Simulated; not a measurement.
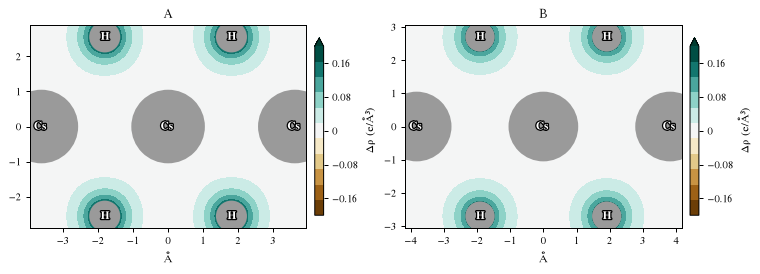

CsH: deformation density on the (011̄) plane of the conventional cell at two volumes, with the same fractional coordinates and one colour scale. Grey discs cover the cores.

Space group Pm-3m. The cell comes from a database of computed structures, not from a measurement.

All numbers below come from DFT PBE, scalar-relativistic, plane waves, PAW.

Q: How do the two volumes compare, and how does the bonding charge respond?

A: B is the larger cell: A has 85 % of the volume of B.
From B to A, Cs–H goes from 3.31 to 3.13 Å, and Δρ at its midpoint stays at about zero.
The pressure is 0.4 GPa in B and 3.4 GPa in A.
Bader charges in B: Cs +0.73 and H −0.73 e; in A: Cs +0.70 and H −0.70 e.
The rearranged charge is 0.19 e an atom in B and 0.18 e in A.

Of two timed runs behind this (inputs of 2 atoms), the shorter took 16 s of wall time and the longer 17 s, on one thread of Arm Neoverse N1. The hosts were shared with other jobs. The program was a development build.
